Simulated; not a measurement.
A series of calculations on SbAs

### Vibrations

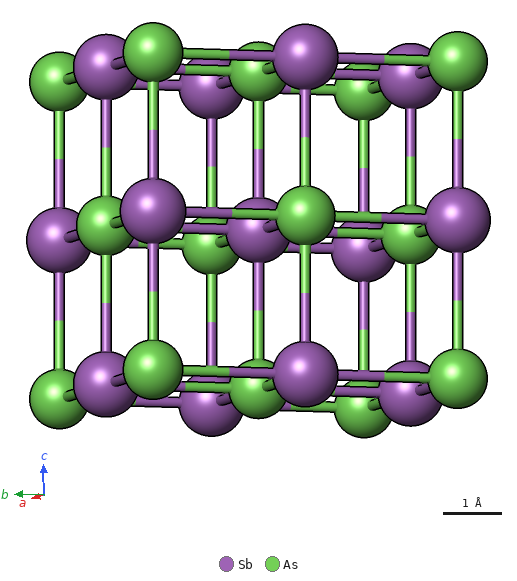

Lattice vibrations of a crystal of SbAs relaxed at 10 GPa, at the zone centre. A ball-and-stick model of the conventional cell (4 times the calculation's cell), seen from a free direction. Lengths and directions refer to the drawn axes.

The calculation used an electronic-structure code, DFT LDA, scalar-relativistic, plane waves, PAW. (plane-wave cutoff 420 eV; k-point mesh 14 × 14 × 14; occupations fermi dirac; smearing width 0.15 eV; target pressure 10 GPa; no spin polarisation)

The frequencies depend somewhat on the k-mesh and the smearing.

**Give the spectrum at this point.**

The calculation's cell holds 2 atoms, so there are 3 optical modes, in 1 level. The optical modes span T₁u. One level is unstable (imaginary frequency).

```tsv
level	symmetry	frequency (cm⁻¹)	activity
1	T₁u	48i	infrared-active
```

In this calculation the crystal has no gap, so free carriers would screen its infrared response.

The displacement patterns (one member of each degenerate set):

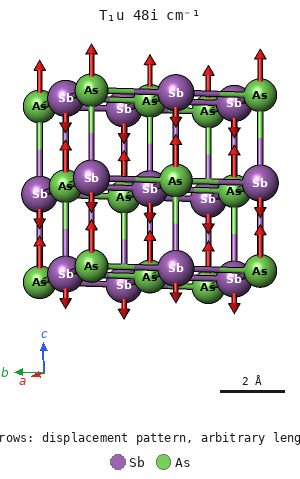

### One mode

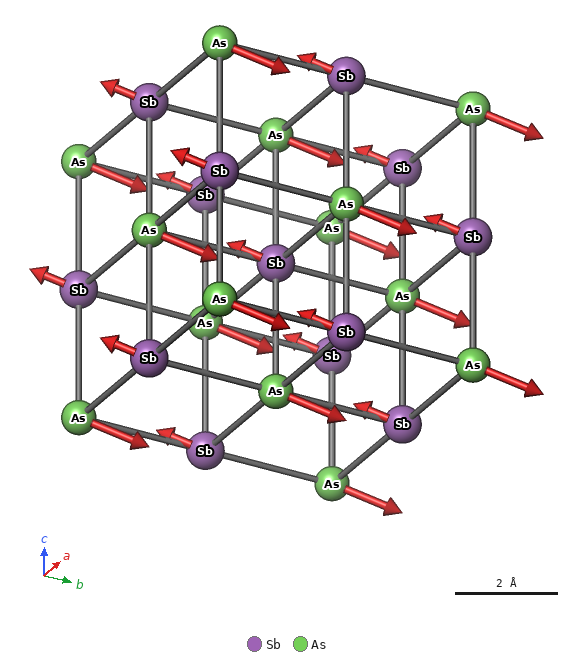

One vibrational mode of crystalline SbAs at 0.98 times its rest volume at the zone centre. The red arrows are the displacements of the atoms (eigenvector over the root of the mass), of arbitrary overall length and sign. A ball-and-stick model of the conventional cell (4 times the calculation's cell), seen from a free direction. Lengths and directions refer to the drawn axes.

Method: DFT PBEsol, scalar-relativistic, plane waves, PAW.

Input
```yaml
crystal:
  lattice:
    - [2.0242978183, 1.1687288903, 3.3055763431]
    - [-2.0242978183, 1.1687288903, 3.3055763431]
    - [0.0, -2.3374577806, 3.3055763431]
  atoms:
    - { symbol: Sb, position: [0.5, 0.5, 0.5] }
    - { symbol: As, position: [0.0, 0.0, 0.0] }
basis:
  ecutwfc: 420
kpoints:
  mp_grid: { grid: [12, 12, 12] }
hamiltonian:
  xc: pbesol
scf:
  occupations: { method: fermi_dirac, width: 0.15 }
output:
  eigenvalues: true
phonons:
  method: dfpt
  eigenvectors: true
```

Run as
```bash
dft run input.yaml --threads 1 --pin off --max-ram 3072MiB --backend cpu --events-out ev --progress --plain --runs-dir out
```

The frequencies depend somewhat on the k-mesh and the smearing.

Q: Give the symmetry, activity and frequency of this mode.

A: This is the T₁u mode (triply degenerate; one member of the set is drawn) at 112i cm⁻¹, the only optical level, infrared-active by symmetry. The As sublattice moves against the Sb sublattice, along [1 2 −1]; it stretches short As–Sb bonds (2.86 Å); the kinetic energy is shared as As 62 %, Sb 38 %. In this calculation the crystal has no gap, so free carriers would screen its infrared response. The frequency is imaginary, so the structure is unstable against this distortion. Freezing in the drawn pattern lowers the space group from Fm-3m to Cm (No. 8).

### Softest mode

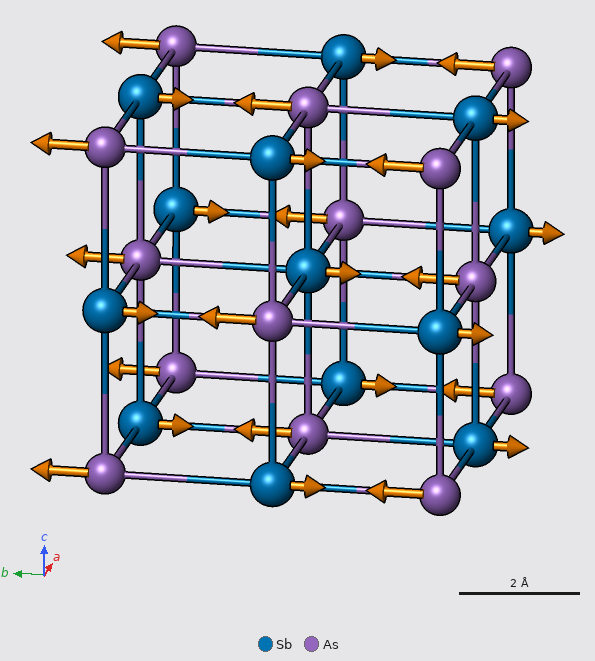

The lowest optical mode of a crystal of SbAs, space group Fm-3m (No. 225), at the zone centre. The orange arrows give the relative displacements of the atoms. Style: ball-and-stick. Shown: the conventional cell (4 times the calculation's cell), from a free direction. Lengths and directions refer to the drawn axes.

The calculation used DFT LDA, scalar-relativistic, plane waves, PAW.

The input:
```yaml
crystal:
  lattice:
    - [2.0249810413, 1.1691233493, 3.3063539016]
    - [-2.0249810413, 1.1691233493, 3.3063539016]
    - [0.0, -2.3382466986, 3.3063539016]
  atoms:
    - { symbol: Sb, position: [0.5, 0.5, 0.5] }
    - { symbol: As, position: [0.0, 0.0, 0.0] }
basis:
  ecutwfc: 420
kpoints:
  mp_grid: { grid: [12, 12, 12] }
hamiltonian:
  xc: lda
scf:
  occupations: { method: fermi_dirac, width: 0.15 }
output:
  eigenvalues: true
phonons:
  method: dfpt
  eigenvectors: true
```

Launched with:
```bash
dft run input.yaml --threads 1 --pin off --max-ram 3072MiB --backend cpu --events-out ev --progress --plain --runs-dir out
```

The frequencies depend somewhat on the k-mesh and the smearing.

Q: Is this crystal at a minimum with respect to the drawn distortion?

A: No. This is the T₁u mode (triply degenerate; one member of the set is drawn) at 3.65i THz, the only optical level, infrared-active by symmetry. The As sublattice moves against the Sb sublattice, along b; it stretches short As–Sb bonds (2.86 Å); the kinetic energy is shared as As 62 %, Sb 38 %. In this calculation the crystal has no gap, so free carriers would screen its infrared response. The frequency is imaginary, so the structure is unstable against this distortion. Freezing in the drawn pattern lowers the space group from Fm-3m to I4mm (No. 107).

### Softest mode

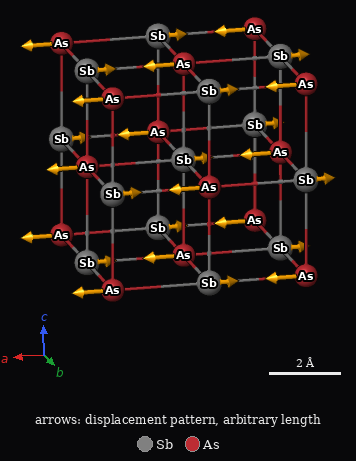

The lowest optical mode of crystalline SbAs at 0.98 times its rest volume, space group Fm-3m (No. 225), at the zone centre. Displacements are drawn as orange arrows; their common scale and sign are arbitrary. Style: ball-and-stick. Shown: the conventional cell (4 times the calculation's cell), from a free direction. Lengths and directions refer to the drawn axes.

These are results of an electronic-structure code, DFT LDA, scalar-relativistic, plane waves, PAW, not measurements.

The input:
```yaml
crystal:
  lattice:
    - [2.011390155, 1.1612766474, 3.2841629383]
    - [-2.011390155, 1.1612766474, 3.2841629383]
    - [0.0, -2.3225532949, 3.2841629383]
  atoms:
    - { symbol: Sb, position: [0.5, 0.5, 0.5] }
    - { symbol: As, position: [0.0, 0.0, 0.0] }
basis:
  ecutwfc: 420
kpoints:
  mp_grid: { grid: [12, 12, 12] }
hamiltonian:
  xc: lda
scf:
  occupations: { method: fermi_dirac, width: 0.15 }
output:
  eigenvalues: true
phonons:
  method: dfpt
  eigenvectors: true
```

Command:
```bash
dft run input.yaml --threads 1 --pin off --max-ram 3072MiB --backend cpu --events-out ev --progress --plain --runs-dir out
```

The frequencies depend somewhat on the k-mesh and the smearing.

**Is the structure stable against all modes at this point?**

No. This is the T₁u mode (triply degenerate; one member of the set is drawn) at 3.37i THz, the only optical level, infrared-active by symmetry. The As sublattice moves against the Sb sublattice, along a; it stretches short As–Sb bonds (2.84 Å); the kinetic energy is shared as As 62 %, Sb 38 %. In this calculation the crystal has no gap, so free carriers would screen its infrared response. The frequency is imaginary, so the structure is unstable against this distortion. Freezing in the drawn pattern lowers the space group from Fm-3m to I4mm (No. 107).

Wall time of the runs: PBEsol phonon run, 3.4 min; LDA phonon run (3 runs), 77 s to 3.6 min each. They ran on one thread of Arm Neoverse V1. The times give a sense of scale, and aren't a controlled comparison. The hosts were shared, so the times are rough. The program was a development build.
